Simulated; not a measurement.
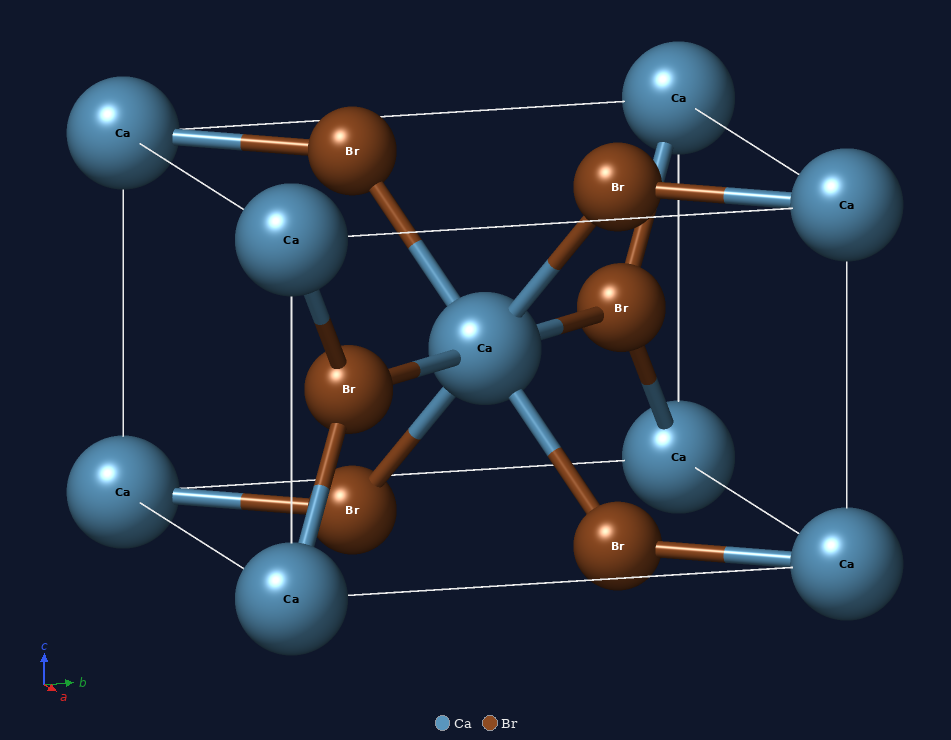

The crystal in a ball-and-stick representation, seen slightly off an axis. The wireframe shows the conventional unit cell. Cell: a = 6.71 Å, b = 6.97 Å, c = 4.39 Å, α = 90.00°, β = 90.00°, γ = 90.00°.

Its origin is a structure as deposited in the Crystallography Open Database. Earlier steps of the study may have refined or changed the cell and positions. It went into a calculation with the program.

Q: Caption:

A: The solid is CaBr2. Space group: Pnnm (No. 58). Lattice: primitive orthorhombic. The cell has 6 atoms, namely 2 Ca, 4 Br. Ca is linked to six Br in an octahedral arrangement at about 2.9 Å. The Br atoms are each bonded to three Ca at about 2.9 Å. The bonds build a three-dimensional framework.

Setup: DFT LDA, scalar-relativistic, plane waves, PAW; wavefunction cutoff 420 eV, k-grid 4×4×6, Gaussian smearing of 0.02 eV, no spin polarisation.

Q: What does the calculation say: metal or gapped?

A: An insulator at this level, with a gap of 4.20 eV, direct.

Q: List the Bader charges.

A: Ca +1.51 e; Br -0.75 e.

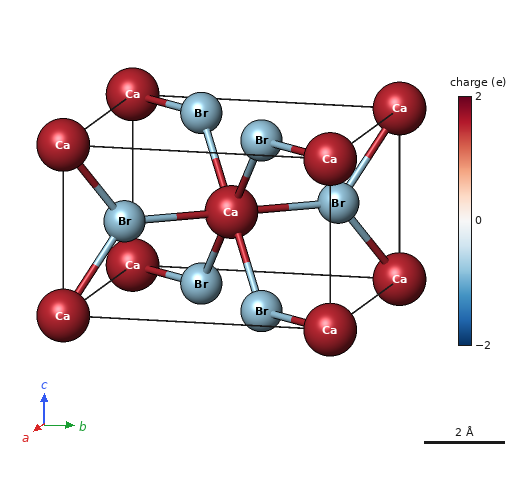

The atoms coloured by those charges. The run's cell of 6 atoms is drawn.

Q: Are forces and stress small enough to call this relaxed?

A: No. The largest force is 0.09 eV/Å, on Br. The pressure is -2.9 GPa, so the cell would contract.

Timing: the LDA single point behind this (6 atoms in its input) took 2.1 min on one thread of Intel Xeon Platinum 8488C (Sapphire Rapids). Launch command: `dft run input.yaml --threads 1 --pin off --max-ram 2560MiB --backend cpu --events-out ev --progress --plain --runs-dir out`. The host was shared, and the program was a development build.
